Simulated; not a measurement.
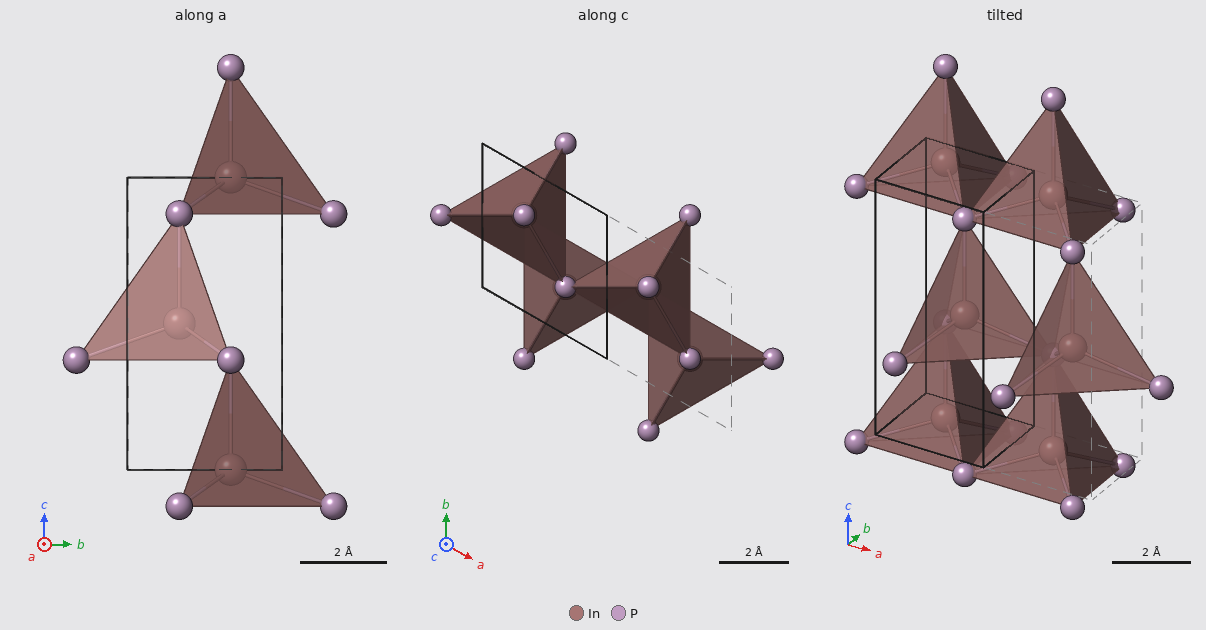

The image is a polyhedral drawing of a crystal, viewed along the a axis, along the c axis and slightly off an axis. A 2×1×1 array of cells is drawn; the conventional unit cell has the solid edges. A few atoms beyond the faces are included. Cell: a = 4.170 Å, b = 4.170 Å, c = 6.844 Å, α = 90.00°, β = 90.00°, γ = 120.00°.

Explain the picture.

Formula: InP. Its lattice is primitive hexagonal, its space group P6_3mc (No. 186). This arrangement goes by the name wurtzite. In the cell are 2 In, 2 P, which makes 2 formula units. The polyhedra are InP4 tetrahedra; they share corners. Each In atom has four P in a tetrahedral arrangement at about 2.6 Å around it. P is surrounded by four In in a tetrahedral arrangement at about 2.6 Å. The bonds build a three-dimensional framework.

Provenance: a structure based on an entry of the Materials Project. Atoms and cell were optimised with DFT r2SCAN, scalar-relativistic, plane waves, PAW.

Cost: a run of the r2SCAN cell relaxation behind this (4 atoms in its input) needed 93 s of wall time on one thread of Intel Xeon at 2.5 GHz (Skylake/Cascade Lake), with a peak memory of 0.58 GiB. The host was shared, and the program was a development build.
